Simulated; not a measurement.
System: Te$_{2}$Mo.

The calculation's input:

```
crystal:
  lattice:
    - [3.5624185427, 0.0, 0.0]
    - [-1.7812092714, 3.0851449569, 0.0]
    - [0.0, 0.0, 31.56326574]
  atoms:
    - { symbol: Te, position: [0.0, 0.0, 0.05676208] }
    - { symbol: Te, position: [0.3333333333, 0.6666666667, 0.28898622] }
    - { symbol: Te, position: [0.3333333333, 0.6666666667, 0.82440425] }
    - { symbol: Te, position: [0.3333333333, 0.6666666667, 0.17559575] }
    - { symbol: Te, position: [0.3333333333, 0.6666666667, 0.71101378] }
    - { symbol: Te, position: [0.0, 0.0, 0.94323792] }
    - { symbol: Mo, position: [0.3333333333, 0.6666666667, 0.0] }
    - { symbol: Mo, position: [0.0, 0.0, 0.23230601] }
    - { symbol: Mo, position: [0.0, 0.0, 0.76769399] }
hamiltonian:
  xc: blyp
  pseudopotentials: { kind: paw }
kpoints:
  mp_grid: { grid: [9, 9, 1] }
scf:
  occupations: { method: fermi_dirac, width: 0.05 }
output:
  forces: true
  stress: true
  eigenvalues: true
  write_density: true
  write_potential: true
  elf: true
  volumetric_format: npy
relax:
  f_tol: 0.01
  max_steps: 40
  cell: { stress_tol: 0.05 }
```

Launched as:

```sh
dft run input.yaml --threads 4 --pin off --max-ram 11264MiB --backend cpu --events-out ev --progress --plain --runs-dir out
```

Below, planes, directions and counts refer to the conventional cell (a = 3.68 Å, b = 3.68 Å, c = 34.18 Å, α = 90.00°, β = 90.00°, γ = 120.00°).

The fields are those of the run's last geometry, not of the input's.

Space group P-6m2; a cell that goes back to a database of computed crystals (as listed there, or changed since), not necessarily the ambient phase.

Computed with Kohn-Sham DFT of a periodic cell, BLYP, built-in PAW.

**Predict the valence pseudo-density and electron localisation function between the atoms.**

Te–Mo (2.78 Å): ρ at the midpoint is about 0.41 e/Å³; the ELF peaks at about 0.65 in the valence shell of Te, 1.3 Å from its nucleus, and is about 0.60 at the midpoint.

**Does the calculation make it a metal, or give it a gap?**

It is gapped, with a Kohn–Sham gap of 0.86 eV at the computed k-points, an upper bound to the gap of this method.

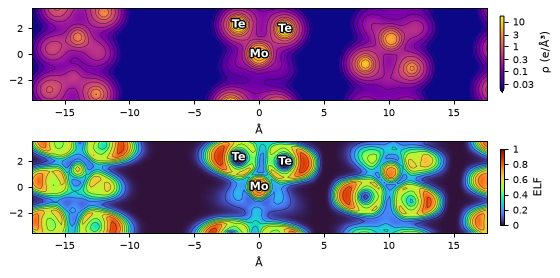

Computed valence pseudo-density and electron localisation function on the (111) plane of the conventional cell, in this order. Atoms just off the plane (Te, 0.4 Å away and Mo, 0.5 Å away) can leave unmarked features too.

Core electrons are frozen (PAW), and the valence fields are smoothed inside the atomic spheres.

The BLYP cell relaxation behind this (9 atoms in its input) took 4 min of wall time on 4 threads of Arm Neoverse V2, with a peak memory of 1.1 GiB. The host was shared with other jobs. The program was a development build.
